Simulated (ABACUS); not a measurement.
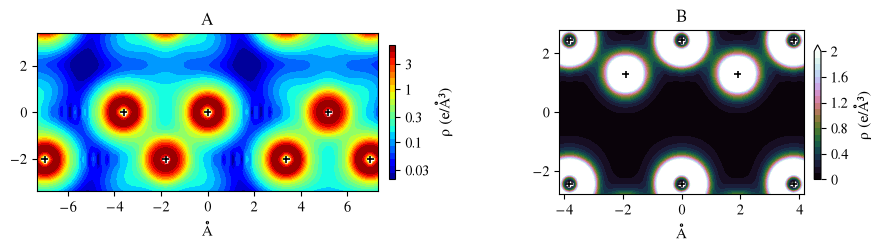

The valence charge density (pseudo) of 2 systems, each on a plane through atoms (crosses mark nuclei in the plane).

Theory: Kohn-Sham DFT of a periodic cell, r2SCAN, SG15 ONCV 1.2 PBE in ABACUS.

System 1: SnO, the (010) plane of the conventional cell. Space group P4/nmm; a cell that goes back to a database of computed crystals (as listed there, or changed since), not necessarily the ambient phase.

```
Sn O
1.0
     3.81370    0.00000    0.00000
     0.00000    3.81370    0.00000
     0.00000    0.00000    4.88691
Sn O
2 2
Direct
  0.50000 0.00000 0.76463
  0.00000 0.50000 0.23537
  0.00000 0.00000 0.00000
  0.50000 0.50000 0.00000
```

System 2: Te₂Mo, the (110) plane of the conventional cell. Space group P6₃/mmc.

```
Te Mo
1.0
     3.51820    0.00000    0.00000
    -1.75910    3.04685    0.00000
     0.00000    0.00000   13.97360
Te Mo
4 2
Direct
  0.66667 0.33333 0.37900
  0.33333 0.66667 0.87900
  0.66667 0.33333 0.12100
  0.33333 0.66667 0.62100
  0.66667 0.33333 0.75000
  0.33333 0.66667 0.25000
```

### Match each panel to its system.

Panel A is system 2, Te₂Mo: the plane holds Te and Mo. Te–Mo (2.72 Å): ρ is about 0.46 e/Å³ halfway. Panel B is system 1, SnO: the plane holds Sn and O. Sn–O (2.23 Å): ρ at the midpoint is about 0.54 e/Å³.

Of two timed runs behind this (r2SCAN band structure; inputs of 4 to 6 atoms), the shorter took 77 s of wall time and the longer 1.7 min, on 4 MPI ranks of Intel Xeon 6975P-C (Granite Rapids) or Intel Xeon Platinum 8259CL (Skylake/Cascade Lake). Launch command of the longer: `OMP_NUM_THREADS=1 mpirun -np 4 abacus > log`. The hosts were shared with other jobs.
